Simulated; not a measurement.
## Run report: Ga15As17, geometry relaxation (part 3 of 3)

Ga15As17 (defect cell, 32 atoms in the cell); DFT PBE, scalar-relativistic, plane waves, PAW, no spin polarisation; cutoff 420 eV, 2×2×2 k-mesh, Gaussian smearing of 0.02 eV. The structure derives from an entry of the Crystallography Open Database.

### Output, continued
```
--- Relaxed structure (4 steps of the walk, 4 accepted, 0 SCFs on fresh bases) ---
  F+E_penalty+E_count = -139308.83020540 eV   max|allowed force component| = 2.885e-3 eV/Å
  atoms:
    - { symbol: As, position: [0.24971165405763893, 0.5002473380536195, 0.24940384784281905] }
    - { symbol: Ga, position: [-0.00247892563229701, 0.5000870180294891, 0.5008670452640812] }
    - { symbol: Ga, position: [0.501101960618837, 0.2479602009450828, 0.2492733391718194] }
    - { symbol: Ga, position: [0.24957504643118653, 0.24794340375214552, 0.5007779382713592] }
    - { symbol: Ga, position: [-0.0018341359419300762, 0.24868359412835003, 0.7458046133997912] }
    - { symbol: Ga, position: [0.7496317882666752, 0.5002140872448242, 0.7493163166748631] }
    - { symbol: Ga, position: [0.5011533668232254, 0.5001005008648424, -0.002762333560556948] }
    - { symbol: Ga, position: [-0.002536730940267129, 0.7516317366336447, 0.24929336159411886] }
    - { symbol: Ga, position: [0.7495915589450448, 0.00013724515446855712, 0.2493442837550509] }
    - { symbol: Ga, position: [0.5017752332501737, 0.003782807613266624, 0.5014596882619844] }
    - { symbol: Ga, position: [0.2496749855313109, 0.000169860365749952, 0.7492840775278595] }
    - { symbol: Ga, position: [-0.0018249249610051987, -0.0034790758871658597, -0.00212683199139899] }
    - { symbol: Ga, position: [0.7460850716466361, 0.24868634770758685, -0.0020999334578655215] }
    - { symbol: Ga, position: [0.7532456447663884, 0.7522339757934149, 0.5014251772064164] }
    - { symbol: Ga, position: [0.5017085244460626, 0.7522383836502902, 0.7529346943647246] }
    - { symbol: Ga, position: [0.24960138835033857, 0.7516969527182046, -0.0027207019613187666] }
    - { symbol: As, position: [0.24959842358863357, 0.7636682564309285, 0.2493726195139628] }
    - { symbol: As, position: [0.001410553932418776, 0.7508794526016126, 0.5000957944112271] }
    - { symbol: As, position: [0.5130847907185816, 0.5000762980158365, 0.24933956822304337] }
    - { symbol: As, position: [0.24961659910088407, 0.5000791686279284, 0.5127341473741438] }
    - { symbol: As, position: [-0.0011571562941499886, 0.5001524919062228, 0.7503645501623142] }
    - { symbol: As, position: [0.7486504164494131, 0.7484492323357876, 0.748362697737061] }
    - { symbol: As, position: [0.500355572916833, 0.7508663347116464, 0.001098127134760138] }
    - { symbol: As, position: [-0.0012244890419443183, 0.0011009394998286182, 0.24931972316672613] }
    - { symbol: As, position: [0.7506127370632008, 0.24933940599039137, 0.24935133960286873] }
    - { symbol: As, position: [0.5004063888715409, 0.25192336392500025, 0.5001035188577128] }
    - { symbol: As, position: [0.24963071677544604, 0.24937522867456932, 0.7503092584524668] }
    - { symbol: As, position: [-0.013671388538457993, 0.23678698672726683, -0.013942721763414462] }
    - { symbol: As, position: [0.7506182956048073, 0.5001219213378696, -0.001488340787956316] }
    - { symbol: As, position: [0.7486756950823121, -0.00083270925437684, 0.4976322795798124] }
    - { symbol: As, position: [0.4979470185236394, -0.0008122298003839096, 0.7483766178658626] }
    - { symbol: As, position: [0.24962380808882179, 0.0011303802020568576, -0.0015296656943402515] }
```

### Trajectory as extended XYZ (Å, eV, eV/Å), 4 frames, from step=1 to step=4
```
32
Lattice="-5.7454 -5.7454 5.7454 5.7454 -5.7454 -5.7454 5.7454 5.7454 5.7454" Properties=species:S:1:pos:R:3:forces:R:3 step=1 energy=-139308.38360
As    2.8632   -2.8535   -0.0180    0.2143  -0.6270  -0.1393
Ga    5.7454    0.0000    0.0000    0.1756   0.1948  -0.1752
Ga    0.0000   -2.8727    2.8727    0.0597  -0.0962  -0.1205
Ga    2.8727    0.0000    2.8727    0.1278  -0.0965  -0.1688
Ga    5.7454    2.8727    2.8727   -0.0276  -0.0940  -0.0365
Ga    2.8727   -2.8727    5.7454   -0.0046   0.0079   0.0456
Ga    0.0000   -5.7454    0.0000   -0.1650  -0.1490  -0.1524
Ga    5.7454   -2.8727   -2.8727   -0.0536  -0.0235  -0.0328
Ga   -2.8727   -2.8727    5.7454   -0.0036  -0.0366   0.0006
Ga    0.0000    0.0000    5.7454   -0.1203   0.0699  -0.0693
Ga    2.8727    2.8727    5.7454    0.0369   0.0069   0.0000
Ga    0.0000    0.0000    0.0000    0.0337  -0.0370   0.0439
Ga   -2.8727   -5.7454    2.8727    0.0585  -0.0231  -0.0046
Ga    2.8727   -5.7454    2.8727   -0.0233   0.0207  -0.0842
Ga    5.7454   -2.8727    2.8727   -0.0598   0.0614  -0.1217
Ga    2.8727   -5.7454   -2.8727   -0.3141  -0.2920  -0.3219
As    4.2718   -4.3534   -1.5060    1.0142  -0.1606  -0.0408
As    7.1817   -1.4363   -1.4363   -0.0318  -0.0235   0.0061
As    1.4290   -4.3313    1.3862   -0.5993  -0.3958   1.0691
As    4.3197   -1.4424    1.3500    0.5833   0.7781   1.4084
As    7.1817    1.4363    1.4363    0.0045  -0.0042  -0.0115
As    4.3090   -4.3090    4.3090   -0.0335   0.0225  -0.0689
As    1.4363   -7.1817   -1.4363   -0.0194   0.0118  -0.0272
As    1.4363    1.4363    1.4363    0.0244  -0.0041  -0.0348
As   -1.4363   -4.3090    4.3090   -0.0098  -0.0010  -0.0020
As    1.4363   -1.4363    4.3090    0.0519  -0.0535  -0.0603
As    4.3090    1.4363    4.3090    0.0117  -0.0115  -0.0088
As    1.4525   -1.4635   -1.4265   -0.8805   0.9861  -0.8163
As   -1.4363   -7.1817    1.4363   -0.0129  -0.0167  -0.0029
As   -1.4363   -1.4363    7.1817    0.0168   0.0286   0.0011
As    1.4363    1.4363    7.1817   -0.0504  -0.0022  -0.0240
As   -1.4363   -1.4363    1.4363   -0.0037  -0.0408  -0.0503
32
Lattice="-5.7454 -5.7454 5.7454 5.7454 -5.7454 -5.7454 5.7454 5.7454 5.7454" Properties=species:S:1:pos:R:3:forces:R:3 step=2 energy=-139308.81745
As    2.8710   -2.8625    0.0049    0.0614  -0.1967  -0.0380
Ga    5.7662    0.0287    0.0035   -0.0162  -0.0358  -0.0473
Ga   -0.0364   -2.8661    2.8890    0.0388  -0.0340  -0.0163
Ga    2.8592    0.0307    2.8871    0.0261  -0.0409  -0.0200
Ga    5.7292    2.8577    2.8487    0.0498   0.0524   0.0557
Ga    2.8727   -2.8785    5.7409   -0.0037  -0.0080  -0.0463
Ga   -0.0261   -5.7707   -0.0041    0.0371   0.0132  -0.0288
Ga    5.7699   -2.8649   -2.9089   -0.0144  -0.0501   0.0402
Ga   -2.8729   -2.8694    5.7334   -0.0043   0.0082  -0.0196
Ga    0.0233   -0.0320    5.7422   -0.0119   0.0154  -0.0890
Ga    2.8700    2.8640    5.7326   -0.0222  -0.0050  -0.0173
Ga   -0.0279    0.0249    0.0020    0.0334  -0.0341  -0.0850
Ga   -2.8626   -5.7269    2.8436   -0.0701  -0.0346   0.0595
Ga    2.8727   -5.7777    2.8849   -0.0570   0.0430  -0.0215
Ga    5.7672   -2.8804    2.8840   -0.0504   0.0492  -0.0415
Ga    2.8845   -5.7667   -2.8985   -0.0547  -0.0481  -0.0273
As    4.3957   -4.3943   -1.5360    0.0249   0.0845   0.1188
As    7.1686   -1.4447   -1.4293    0.0579  -0.0231   0.0160
As    1.3424   -4.3860    1.5137    0.0546  -0.0024  -0.0030
As    4.3747   -1.3510    1.5050    0.0520   0.0000   0.0639
As    7.1986    1.4392    1.4394    0.0180   0.0445  -0.0352
As    4.2944   -4.3037    4.2876    0.0187   0.0026   0.0920
As    1.4404   -7.1735   -1.4427    0.0537  -0.0391   0.0644
As    1.4448    1.4382    1.4124    0.0096   0.0369   0.0112
As   -1.4457   -4.3153    4.3138   -0.0224   0.0489   0.0298
As    1.4491   -1.4550    4.2906   -0.0242   0.0245   0.0840
As    4.3139    1.4361    4.3095   -0.0576   0.0489   0.0380
As    1.3768   -1.3752   -1.4960   -0.0951   0.1010  -0.1013
As   -1.4478   -7.1948    1.4311   -0.0214  -0.0216  -0.0308
As   -1.4379   -1.4398    7.1711   -0.0493  -0.0323  -0.0299
As    1.4289    1.4360    7.1643    0.0628   0.0318   0.0002
As   -1.4394   -1.4519    1.4104   -0.0242   0.0008   0.0242
32
Lattice="-5.7454 -5.7454 5.7454 5.7454 -5.7454 -5.7454 5.7454 5.7454 5.7454" Properties=species:S:1:pos:R:3:forces:R:3 step=3 energy=-139308.82864
As    2.8766   -2.8876   -0.0104    0.0061   0.0152   0.0410
Ga    5.7648    0.0229   -0.0068   -0.0066  -0.0177  -0.0115
Ga   -0.0273   -2.8697    2.8886    0.0098   0.0086  -0.0064
Ga    2.8639    0.0235    2.8876    0.0026  -0.0170  -0.0095
Ga    5.7273    2.8645    2.8494    0.0086   0.0253   0.0043
Ga    2.8715   -2.8764    5.7357    0.0063  -0.0006  -0.0061
Ga   -0.0238   -5.7680   -0.0090   -0.0020  -0.0032  -0.0078
Ga    5.7679   -2.8693   -2.9041   -0.0024   0.0104  -0.0058
Ga   -2.8741   -2.8727    5.7363    0.0063   0.0099   0.0152
Ga    0.0212   -0.0252    5.7416    0.0028  -0.0025   0.0102
Ga    2.8696    2.8686    5.7363   -0.0092   0.0006   0.0146
Ga   -0.0225    0.0199    0.0003    0.0119  -0.0176  -0.0053
Ga   -2.8671   -5.7278    2.8479   -0.0152  -0.0137   0.0057
Ga    2.8725   -5.7695    2.8865   -0.0018   0.0086  -0.0043
Ga    5.7644   -2.8765    2.8853   -0.0161   0.0181  -0.0172
Ga    2.8744   -5.7676   -2.8999   -0.0322  -0.0146  -0.0229
As    4.3971   -4.3947   -1.5315   -0.0100   0.0154   0.0276
As    7.1770   -1.4482   -1.4317   -0.0025   0.0077   0.0038
As    1.3489   -4.3881    1.5111    0.0319  -0.0028  -0.0102
As    4.3776   -1.3566    1.5041    0.0157  -0.0310   0.0049
As    7.1938    1.4450    1.4304    0.0029  -0.0052   0.0226
As    4.2997   -4.3029    4.2990   -0.0084   0.0014   0.0010
As    1.4452   -7.1799   -1.4344    0.0005   0.0089   0.0007
As    1.4465    1.4371    1.4175   -0.0020  -0.0057  -0.0036
As   -1.4480   -4.3096    4.3142    0.0015  -0.0146  -0.0003
As    1.4452   -1.4496    4.2997    0.0020  -0.0008   0.0012
As    4.3068    1.4441    4.3126    0.0178  -0.0050   0.0001
As    1.3686   -1.3682   -1.5058   -0.0279   0.0144  -0.0434
As   -1.4493   -7.1957    1.4280    0.0020   0.0035   0.0143
As   -1.4455   -1.4378    7.1676   -0.0028  -0.0042  -0.0066
As    1.4337    1.4422    7.1671    0.0035   0.0006  -0.0055
As   -1.4392   -1.4513    1.4171    0.0065   0.0079  -0.0006
32
Lattice="-5.7454 -5.7454 5.7454 5.7454 -5.7454 -5.7454 5.7454 5.7454 5.7454" Properties=species:S:1:pos:R:3:forces:R:3 step=4 energy=-139308.83021
As    2.8723   -2.8759   -0.0065   -0.0010   0.0008  -0.0003
Ga    5.7651    0.0187   -0.0098    0.0009  -0.0017  -0.0009
Ga   -0.0222   -2.8715    2.8866    0.0014   0.0010   0.0020
Ga    2.8678    0.0187    2.8865    0.0010  -0.0017   0.0012
Ga    5.7243    2.8667    2.8456   -0.0003   0.0013   0.0003
Ga    2.8721   -2.8757    5.7381   -0.0010   0.0019  -0.0004
Ga   -0.0219   -5.7685   -0.0098    0.0010  -0.0008  -0.0010
Ga    5.7653   -2.8716   -2.9007    0.0016   0.0013   0.0010
Ga   -2.8733   -2.8749    5.7385   -0.0009   0.0026  -0.0002
Ga    0.0199   -0.0235    5.7422    0.0015  -0.0004  -0.0010
Ga    2.8714    2.8695    5.7384   -0.0015   0.0011  -0.0007
Ga   -0.0217    0.0183   -0.0027    0.0010  -0.0006  -0.0015
Ga   -2.8698   -5.7274    2.8457   -0.0016   0.0001   0.0003
Ga    2.8751   -5.7687    2.8867   -0.0010  -0.0007   0.0018
Ga    5.7653   -2.8785    2.8865    0.0009   0.0016   0.0015
Ga    2.8691   -5.7685   -2.9004   -0.0029  -0.0013   0.0004
As    4.3863   -4.3889   -1.5208   -0.0013  -0.0006   0.0013
As    7.1792   -1.4490   -1.4327    0.0014  -0.0001   0.0000
As    1.3578   -4.3884    1.5073    0.0012  -0.0012  -0.0020
As    4.3849   -1.3614    1.5069    0.0006  -0.0002  -0.0007
As    7.1913    1.4442    1.4309    0.0002  -0.0009  -0.0001
As    4.2985   -4.3018    4.3008   -0.0013   0.0010   0.0009
As    1.4456   -7.1824   -1.4330    0.0011  -0.0017   0.0000
As    1.4458    1.4331    1.4191   -0.0013  -0.0005   0.0006
As   -1.4474   -4.3125    4.3126    0.0003  -0.0007  -0.0005
As    1.4457   -1.4491    4.3009   -0.0006  -0.0002   0.0009
As    4.3093    1.4438    4.3123   -0.0004   0.0006   0.0005
As    1.3589   -1.3620   -1.5191   -0.0001  -0.0003  -0.0013
As   -1.4477   -7.1945    1.4306    0.0006  -0.0002  -0.0005
As   -1.4471   -1.4376    7.1653   -0.0012  -0.0020  -0.0016
As    1.4341    1.4435    7.1653    0.0016   0.0012  -0.0013
As   -1.4365   -1.4495    1.4189    0.0002   0.0013   0.0014
```

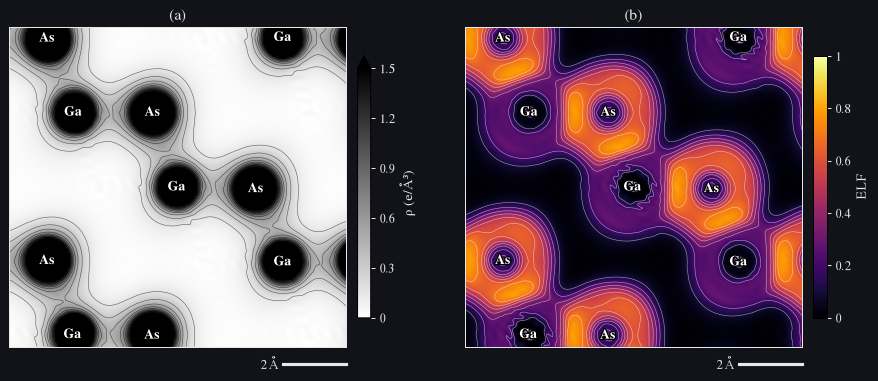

Fig. 1: (a) valence electron density; (b) electron localisation function on the (100) plane of the calculation cell. Atoms in the plane: Ga and As. The density dies away to nearly zero in the voids. The strong features right at Ga lie inside the PAW spheres (semicore, d or f shells) and say nothing about bonding. The plotted fields are those of the smooth pseudo-waves, so they aren't physical inside the PAW spheres.

Run time: a run of the PBE relaxation behind this (32 atoms in its input) took 75 s of wall time on 8 threads of Intel Xeon Platinum 8259CL (Skylake/Cascade Lake), with a peak memory of 3.9 GiB. The command was `dft run input.yaml --threads 8 --pin off --max-ram 22528MiB --backend cpu --events-out ev --progress --plain --runs-dir out`. The host was shared, and the program was a development build.
